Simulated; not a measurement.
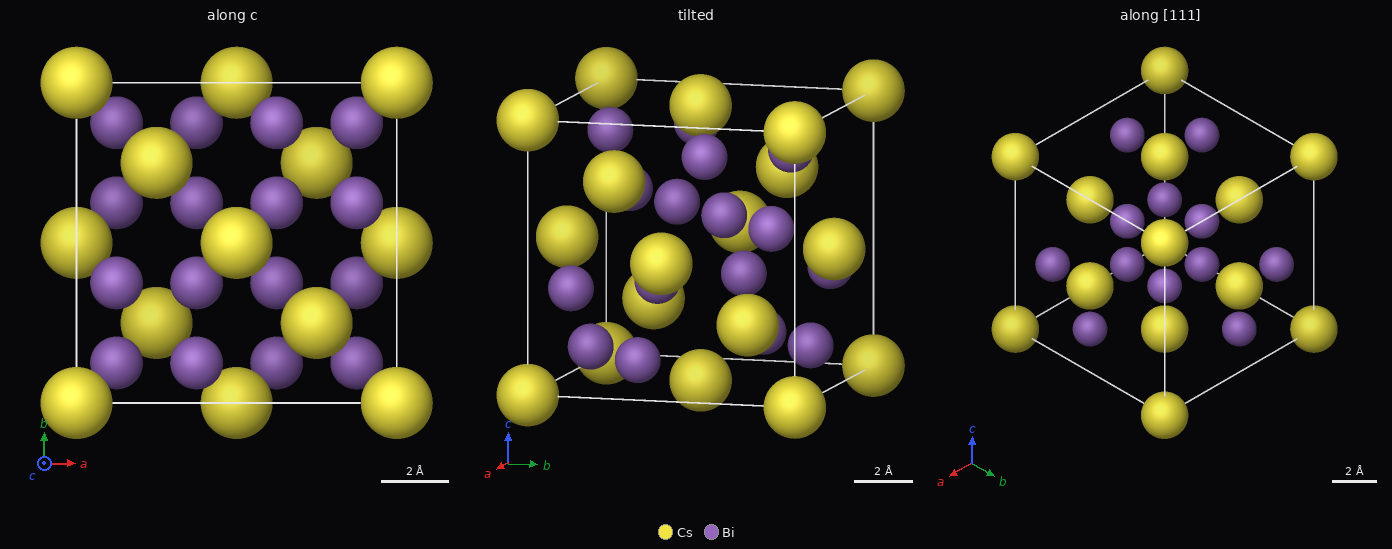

Spheres-only representation of a periodic structure, projected along the c axis, slightly off an axis and along [111]. The parallelepiped is the conventional unit cell.

Cell parameters: a = 9.62 Å, b = 9.62 Å, c = 9.62 Å, α = 90.00°, β = 90.00°, γ = 90.00°.

Question: Formula?

Answer: CsBi$_{2}$. The cell holds 8 Cs, 16 Bi, counting shared atoms by their share.

Question: Identify the Bravais lattice.

Answer: Face-centred cubic.

Question: Identify the space group.

Answer: Fd-3m (No. 227), with Cs on 8a and Bi on 16d.

Question: Which textbook structure type do you recognise?

Answer: Cubic Laves phase (C15, MgCu₂ type).

The cell started as a structure listed in the Materials Project. The cell was then strained or its atoms displaced on purpose. It went into a calculation with the program.

Time and hardware: the PBE single point behind this (6 atoms in its input) needed 10 s on one thread of AMD EPYC 7B13 (Zen 3), with a peak memory of 0.54 GiB. The host was shared, and the program was a development build.
